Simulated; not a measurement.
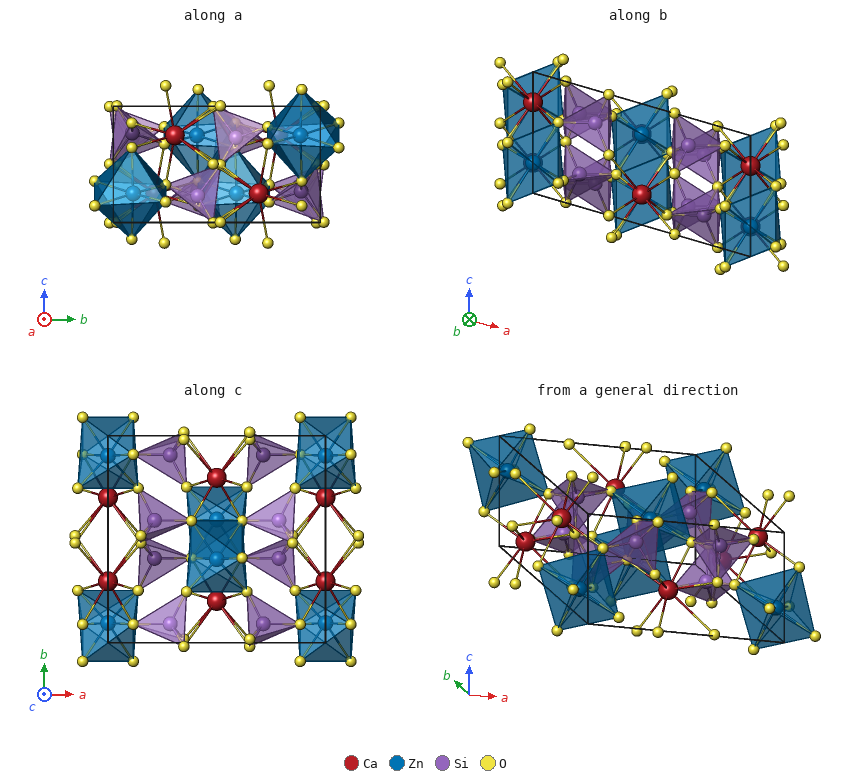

Polyhedral model, viewed along the a axis, along the b axis, along the c axis and from a general direction. The conventional unit cell is outlined; an atom on or near a face, edge or corner is repeated at each equivalent position. Some atoms of the next cells are drawn as well.

The composition is CaZnSi₂O₆.

What does the coordination shell of Ca look like?

Eight O.

What is the coordination of Si?

Four O in a distorted tetrahedral arrangement.

Describe the connectivity.

The bonds build a three-dimensional framework.

How are the polyhedra built and linked?

The polyhedra are SiO4 tetrahedra and ZnO6 octahedra; they share corners and edges.

The structure comes from a structure listed in the Materials Project. Earlier steps of the study may have refined or changed the cell and positions. An electronic-structure calculation with the program was run on it.

At this level of theory the cell isn't at rest (stretched, at -6 GPa), so its distances can differ from those at equilibrium, the more so the softer the solid.

Cost: the run behind this (20 atoms in its input) needed 53 s of wall time on one thread of Intel Xeon Platinum 8488C (Sapphire Rapids). The command was `dft run input.yaml --threads 1 --pin off --max-ram 2560MiB --backend cpu --events-out ev --progress --plain --runs-dir out`. The host was shared, and the program was a development build.
